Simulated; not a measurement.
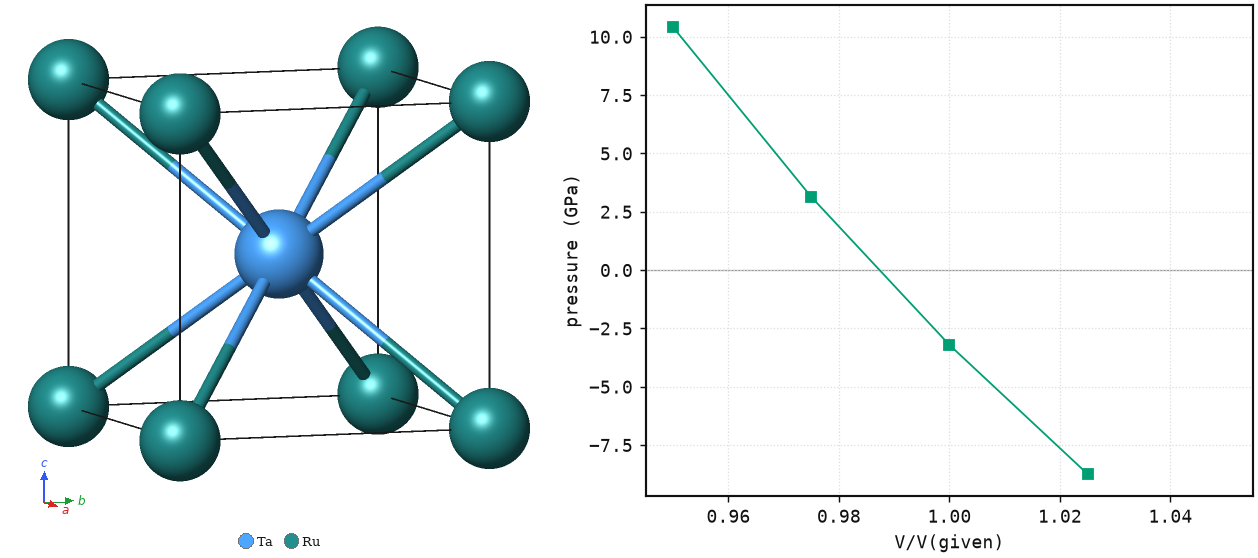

The figure shows the pressure against V/V(given) for TaRu, space group Pm-3m (No. 221). The conventional cell is drawn beside the plot.

The given structure:
```
Ta Ru
1.0
     3.18700    0.00000    0.00000
     0.00000    3.18700    0.00000
     0.00000    0.00000    3.18700
Ta Ru
1 1
Direct
  0.50000 0.50000 0.50000
  0.00000 0.00000 0.00000
```

How it was computed, with an electronic-structure code: periodic Kohn-Sham DFT of a crystal at fixed atoms, scaled to the stated factor times the given cell; pressure positive in compression. Level: PBE.

method frozen-core PAW; relativity scalar; k mesh 13×13×13; occupations Fermi–Dirac; smearing width 0.03 eV; wave cutoff 420 eV; PAW set soft_2.

V(given) is 16.19 Å³/atom.

The point at V/V(given) 1.050 is left out of the plot. What does the calculation give there?

```json
{"V/V(given)": "1.050", "pressure (GPa)": "-13.6"}
```

Note: no spin-orbit coupling on heavy atoms.

Cost: 5 timed runs behind this (inputs of 2 atoms) took 3.5 to 19 s of wall time each (median 3.6 s), on one thread (processor not recorded). The program was a development build.
